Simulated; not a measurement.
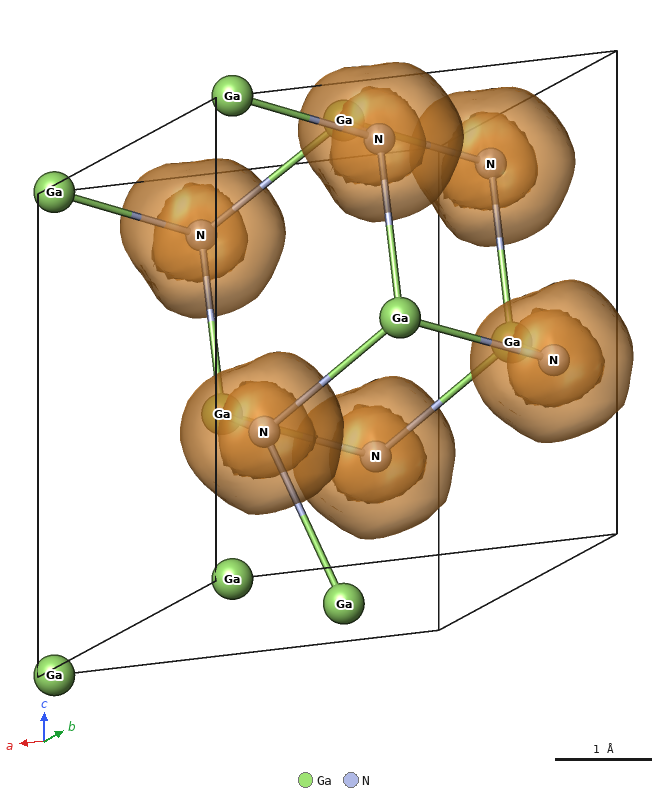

Figure. GaN. Isosurface of the ELF at 0.75 (orange), seen at an oblique angle. Only the valence region is drawn (cores and ρ < 0.01 e/Å³ removed). Sticks mark near contacts.

Space group Cm; a cell that goes back to a database of computed crystals (as listed there, or changed since), not necessarily the ambient phase; not relaxed (largest force 1.2 eV/Å); computed pressure about −2 GPa in this cell.

These are results of DFT r2SCAN, scalar-relativistic, plane waves, PAW, not measurements.

Core electrons are frozen (PAW), and the valence fields are smoothed inside the atomic spheres.

```
Ga N
1.0
     2.25350   -4.50700   -2.25350
    -2.25350    0.00000   -2.25350
     2.25350    4.50700   -2.25350
Ga N
4 4
Cartesian
  0.0919 2.0698 -2.3454
  2.3454 -0.1837 -2.3454
  -0.0919 -2.0698 -2.1616
  2.1616 -4.3233 -2.1616
  1.0536 3.5265 -3.3071
  3.3071 1.2730 -3.3071
  1.1999 0.9805 -1.1999
  1.1999 -1.2730 -3.4534
```

**Describe the localisation domains.**

The ELF exceeds this value in four regions wrapped around N (the valence shell of each), counted in one cell of 8 atoms. Any copies at cell faces, edges or corners count once. Along the contacts the grid gives the following. Ga–N (1.91 Å): the ELF peaks at about 0.85 in the valence shell of N, 0.7 Å from its nucleus, and is about 0.50 at the midpoint. Ga–N (1.97 Å): the ELF peaks at about 0.85 in the valence shell of N, 0.7 Å from its nucleus, and is about 0.45 at the midpoint.

**Does the calculation make it a metal, or give it a gap?**

It is gapped, with a Kohn–Sham gap of 1.9 eV at the computed k-points (the band edges may lie off the mesh, which would make the gap smaller).

The r2SCAN single point behind this (4 atoms in its input) took 71 s of wall time on 2 threads of virtual AMD Turin (Zen 5), with a peak memory of 1.2 GiB. Launch command: `dft run input.yaml --threads 2 --pin off --max-ram 5120MiB --backend cpu --events-out ev --progress --plain --runs-dir out`. The host was shared, so the time is rough. The program was a development build.
